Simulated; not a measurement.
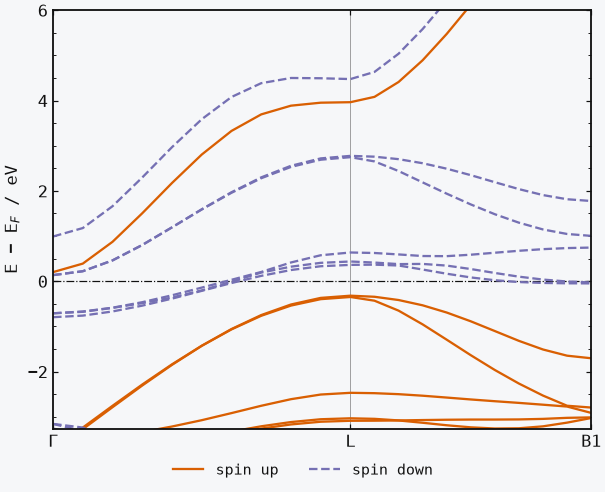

Write a caption that states what the plot shows.

Band structure of FeO, space group R-3m, 2 atoms in the primitive cell (a = 3.038 Å, c = 7.559 Å (hexagonal axes)). Level of theory: PBEsol, all-electron LAPW, non-relativistic, collinear spin, ferromagnetic start, no spin-orbit coupling, 11×11×11 k mesh, Fermi-Dirac smearing of 0.05 eV. Energies are counted from the Fermi level.

A half-metal: spin-down bands cross the Fermi level, while the spin-up bands leave a gap of 0.52 eV along the path around it. The cell's moment is 4.0 μB, a whole number as a half-metal requires. At L the nearest levels lie 0.32 eV below and 0.36 eV above the Fermi level.

The run ends ferromagnetic, with 4.00 μB a cell. A cell with one magnetic atom can't hold antiferromagnetic order, which such compounds often take. Semilocal functionals often make such compounds metallic where correlation or magnetic order opens a gap, which also shifts bond lengths. The cell is at −9 GPa in this functional. Bands are joined in order of energy, so crossings between the computed points show as kinks or gaps. In reduced coordinates of the cell that was run, L is (0.5, 0, 0) and B1 is (0.5, 0.247, −0.247).

The PBEsol band structure behind this (2 atoms in its input) needed 22 s on 2 threads of Intel Xeon Platinum 8488C (Sapphire Rapids), with a peak memory of 0.67 GiB. The command was `dft run input.yaml --threads 2 --pin off --max-ram 6144MiB --backend cpu --events-out ev --progress --plain --runs-dir out`. The host was shared with other jobs. The program was a development build.
